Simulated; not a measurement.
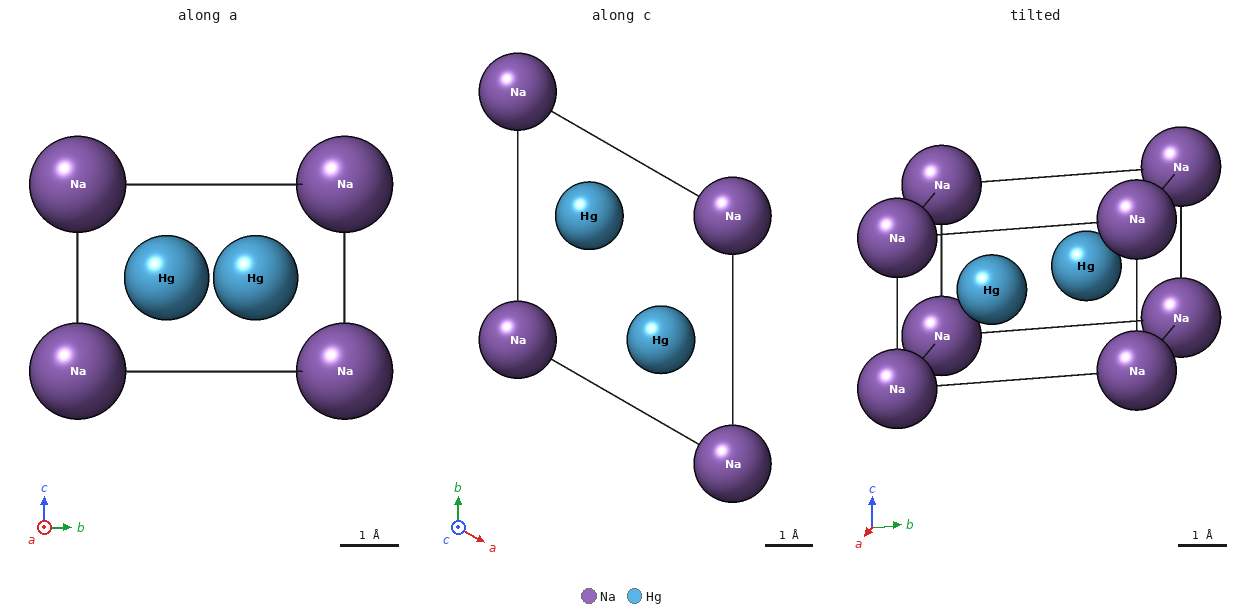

Structure drawing (spheres-only), viewed along the a axis, along the c axis and slightly off an axis. Thin lines show the conventional unit cell, with boundary atoms drawn in all their periodic places.

Size of the cell: a = 5.364 Å, b = 5.364 Å, c = 3.252 Å, α = 90.00°, β = 90.00°, γ = 120.00°.

**What is the chemical formula?**

NaHg2. The cell holds 1 Na, 2 Hg, counting shared atoms by their share.

**What is the Hermann-Mauguin symbol of the space group?**

P6/mmm (No. 191), with Na on 1a and Hg on 2d.

**Give the prototype.**

AlB₂ type.

Provenance: a structure as deposited in the Crystallography Open Database. The cell was then strained or its atoms displaced on purpose. It went into a calculation with the program.

The PBE single point behind this (3 atoms in its input) took 16 s on one thread (processor not recorded). The program was a development build.
